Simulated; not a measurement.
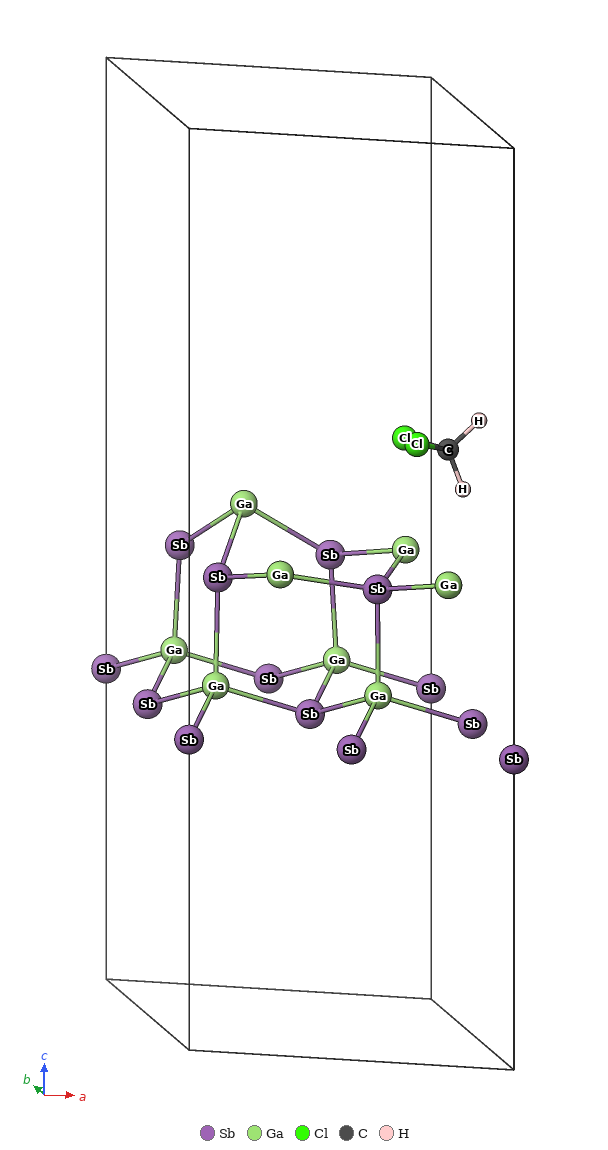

The figure gives a ball-and-stick picture of the atoms, viewed slightly off an axis. Thin lines show the simulation cell, with boundary atoms drawn in all their periodic places. Finite groups of bonded atoms are drawn whole.

- Chemical formula Ga8Sb8H2CCl2.
- With Z = 1, the cell contains 8 Ga, 8 Sb, 2 H, 1 C, 2 Cl.
- The neighbours of Cl is one C. The coordination shell of C holds two Cl and two H in a distorted tetrahedral arrangement. Each H atom is coordinated by one C.

Provenance: a structure based on an entry of the Crystallography Open Database, from which, or from its relaxed cell, a slab was cut and an adsorbate added. The atoms were relaxed in a fixed cell with the program, DFT PBE+D3(BJ), scalar-relativistic, plane waves, PAW, but for eight held in place.

Time and hardware: the PBE+D3(BJ) relaxation behind this (21 atoms in its input) took 6.8 min of wall time on 4 threads of Intel Xeon Platinum 8488C (Sapphire Rapids), with a peak memory of 4.5 GiB. The host was shared, and the program was a development build.
